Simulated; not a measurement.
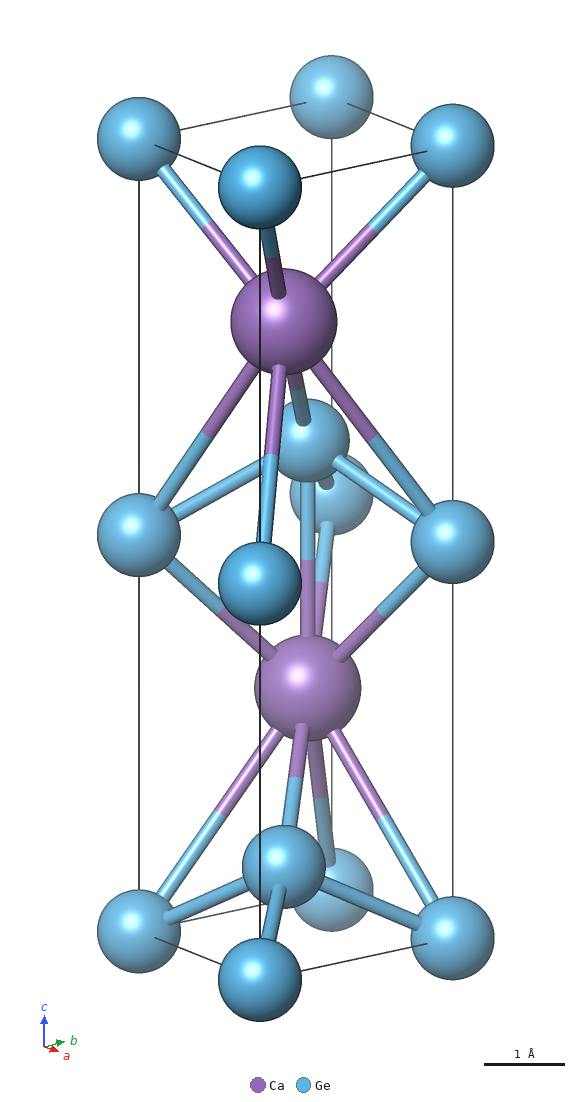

Drawn in the ball-and-stick manner and seen slightly off an axis. The box is the conventional unit cell; atoms on or close to its faces, edges and corners are drawn wherever they repeat. Cell: a = 4.00 Å, b = 4.00 Å, c = 10.16 Å, α = 90.00°, β = 90.00°, γ = 120.00°.

The starting point was a structure listed in the Materials Project. Earlier steps of the study may have refined or changed the cell and positions. It was the input of a calculation with the program.

Explain the picture.

Its composition is CaGe2. It is primitive hexagonal, space group P6_3mc (No. 186). Counting shared atoms by their share gives 2 Ca, 4 Ge, or 6 atoms. The coordination shell of Ca holds ten Ge at about 3.0 to 3.8 Å. Ge takes two kinds of site: 2b with four Ca and three Ge (about 3.0 to 3.2 Å to Ca, 2.5 Å to Ge); 2a with six Ca and three Ge (about 3.1 to 3.8 Å to Ca, 2.5 Å to Ge). With all bonds counted the structure is a three-dimensional framework. Leaving out the bonds to Ca, what remains is Ge layers parallel to (001).

The calculation used an electronic-structure code, DFT r2SCAN, scalar-relativistic, plane waves, PAW, with a basis cut at 500 eV, the zone sampled with 12×12×4 points, Gaussian smearing of 0.1 eV, no spin polarisation.

Classify it as metallic or gapped, with the value.

No gap: in this calculation bands cross the Fermi level.

List the Bader charges.

Ca +1.38 e; Ge -0.81 to -0.57 e.

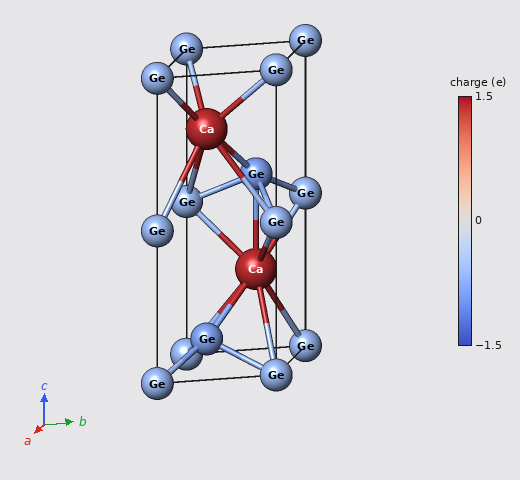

The atoms coloured by those charges. The run's cell of 6 atoms is drawn, so axes and origin can differ from the first picture.

Is the structure relaxed at this level of theory?

Yes. All forces vanish to within 0.01 eV/Å. The pressure is 0.0 GPa, close to zero.

Time and hardware: the r2SCAN single point behind this (6 atoms in its input) took 5.6 min on one thread of Arm Neoverse V2. The command was `dft run input.yaml --threads 1 --pin off --max-ram 2560MiB --backend cpu --events-out ev --progress --plain --runs-dir out`. The host was shared, so the time is rough. The program was a development build.
